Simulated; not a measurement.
ZrS (interface cell)

The calculation's input:

```
crystal:
  lattice:
    - [3.6971220907, 0.0, 0.0]
    - [-1.8485610453, 3.2018016514, 0.0]
    - [0.0, 0.0, 36.2242505556]
  atoms:
    - { symbol: Zr, position: [0.0, 0.0, 0.0] }
    - { symbol: S, position: [1.0, 1.0, 0.125] }
    - { symbol: Zr, position: [0.3333333333, 0.6666666667, 0.0833333333] }
    - { symbol: S, position: [0.6666666667, 0.3333333333, 0.0416666667] }
    - { symbol: Zr, position: [0.6666666667, 0.3333333333, 0.1666666667] }
    - { symbol: S, position: [0.3333333333, 0.6666666667, 0.2083333333] }
    - { symbol: Zr, position: [1.0, 1.0, 0.25] }
    - { symbol: S, position: [1.0, 1.0, 0.375] }
    - { symbol: Zr, position: [0.3333333333, 0.6666666667, 0.3333333333] }
    - { symbol: S, position: [0.6666666667, 0.3333333333, 0.2916666667] }
    - { symbol: Zr, position: [0.6666666667, 0.3333333333, 0.4166666667] }
    - { symbol: S, position: [0.3333333333, 0.6666666667, 0.4583333333] }
    - { symbol: S, position: [1.0, 1.0, 0.875] }
    - { symbol: Zr, position: [0.3333333333, 0.6666666667, 0.9166666667] }
    - { symbol: S, position: [0.6666666667, 0.3333333333, 0.9583333333] }
    - { symbol: Zr, position: [0.6666666667, 0.3333333333, 0.8333333333] }
    - { symbol: S, position: [0.3333333333, 0.6666666667, 0.7916666667] }
    - { symbol: Zr, position: [1.0, 1.0, 0.75] }
    - { symbol: S, position: [1.0, 1.0, 0.625] }
    - { symbol: Zr, position: [0.3333333333, 0.6666666667, 0.6666666667] }
    - { symbol: S, position: [0.6666666667, 0.3333333333, 0.7083333333] }
    - { symbol: Zr, position: [0.6666666667, 0.3333333333, 0.5833333333] }
    - { symbol: S, position: [0.3333333333, 0.6666666667, 0.5416666667] }
    - { symbol: Zr, position: [1.0, 1.0, 0.5] }
basis:
  ecutwfc: 420
kpoints:
  mp_grid: { grid: [12, 12, 1] }
hamiltonian:
  xc: pbe
scf:
  occupations: { method: gaussian, width: 0.1 }
output:
  forces: true
  stress: true
  eigenvalues: true
  populations: true
  write_density: true
  write_potential: true
  elf: true
  volumetric_format: npy
relax:
  adjacent_minimum: "off"
  f_tol: 0.02
  max_steps: 60
  cell: { fix: [a, b, alpha, beta, gamma], stress_tol: 0.1 }
```

Command:

```sh
dft run input.yaml --threads 2 --pin off --max-ram 5120MiB --backend cpu --events-out ev --progress --plain --runs-dir out
```

The fields are those of the run's last geometry, not of the input's.

All numbers below come from an electronic-structure code, DFT PBE, scalar-relativistic, plane waves, PAW.

Core electrons are frozen (PAW), and the valence fields are smoothed inside the atomic spheres.

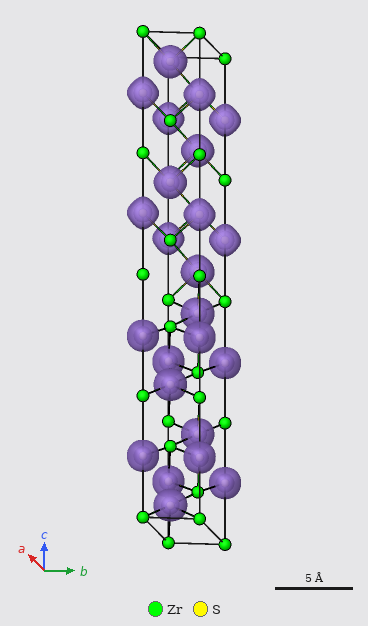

Figure 1. Isosurface of the electron localisation function at 0.75 (purple), seen at an oblique angle. Only the valence region is drawn (cores and ρ < 0.01 e/Å³ removed). Sticks mark near contacts.

**Describe the localisation domains.**

The surface consists of twelve regions wrapped around S (the valence shell of each), counted in one cell of 24 atoms. Any copies at cell faces, edges or corners count once.


Zr–S (2.54 Å): the ELF peaks at about 0.80 in the valence shell of S, 0.8 Å from its nucleus, and is about 0.25 at the midpoint; no localised pair shows between them. Zr–S (2.63 Å): the ELF peaks at about 0.85 in the valence shell of S, 0.8 Å from its nucleus, and is about 0.25 at the midpoint: no localised pair shows between them.

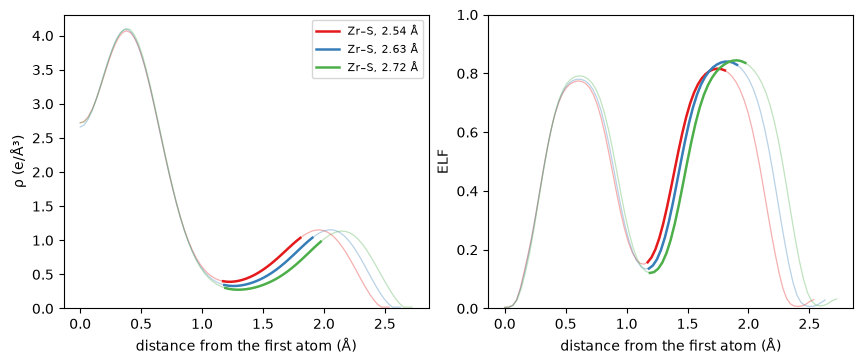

Figure 2. Valence pseudo-density and electron localisation function along straight lines between neighbouring atoms. Thin, pale parts lie inside the atomic spheres.

**Compare the contacts.**

Zr–S (2.54 Å): the density is about 0.4 e/Å³ at the midpoint; the ELF peaks at about 0.80 in the valence shell of S, 0.8 Å from its nucleus, and is about 0.25 at the midpoint; no localised pair shows between them.
Zr–S (2.63 Å): ρ at the midpoint is about 0.34 e/Å³; the ELF peaks at about 0.85 in the valence shell of S, 0.8 Å from its nucleus, and is about 0.25 at the midpoint: no shared electron pair shows on this line.
Zr–S (2.72 Å): the density is about 0.28 e/Å³ at the midpoint; the ELF peaks at about 0.85 in the valence shell of S, 0.8 Å from its nucleus, and is about 0.25 at the midpoint (no localised pair shows between them).

**Does the calculation give a band gap?**

It has no gap at the Fermi level in this calculation.

Run time: the PBE cell relaxation behind this (24 atoms in its input) took 3.6 min of wall time on 2 threads of Intel Xeon 6975P-C (Granite Rapids), with a peak memory of 1.6 GiB. The host was shared, and the program was a development build.
